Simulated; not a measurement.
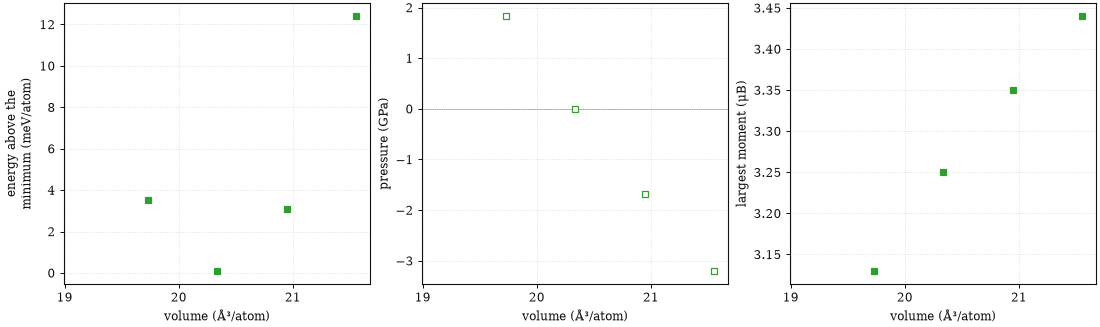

The picture above shows the energy above the minimum, pressure and largest moment against volume for MnSb, space group P6_3/mmc (No. 194).

The given structure:
```yaml
crystal:
  lattice:
    - [4.09659, 0.00000, 0.00000]
    - [-2.04830, 3.54775, 0.00000]
    - [0.00000, 0.00000, 5.59696]
  atoms:
    - { symbol: Mn, position: [0.00000, 0.00000, 0.00000] }
    - { symbol: Mn, position: [0.00000, 0.00000, 0.50000] }
    - { symbol: Sb, position: [0.33333, 0.66667, 0.25000] }
    - { symbol: Sb, position: [0.66667, 0.33333, 0.75000] }
```

Calculation: third-order Birch-Murnaghan fit to density functional energies at scaled volumes of the given relaxed cell, shape and atoms relaxed at each volume (as far as symmetry leaves them free); energies count from the fitted minimum; plane waves with PAW datasets, Γ-centred k mesh. Level: PBE, collinear spin. The state reached is ferromagnetic.

```
       setting     value
   wave cutoff    420 eV
        k mesh   12×12×8
   occupations  Gaussian
smearing width    0.1 eV
```

The point at volume 19.116 Å³/atom is left out of the plot. What does the calculation give there?

| volume (Å³/atom) | energy above the minimum (meV/atom) | pressure (GPa) | largest moment (μB) |
| --- | --- | --- | --- |
| 19.116 | 14.7 | 4.07 | 3.00 |

Wall time of the runs with 4 atoms in the input, where recorded: PBE fixed-volume relaxation (4 runs), 22 to 30 s each; PBE cell relaxation, 54 s. They ran on one thread of AMD EPYC 9R05 (Zen 5). Launch command: `dft run input.yaml --threads 1 --pin off --max-ram 2560MiB --backend cpu --events-out ev --progress --plain --runs-dir out`. This isn't a like-for-like benchmark. The hosts were shared with other jobs. The program was a development build.
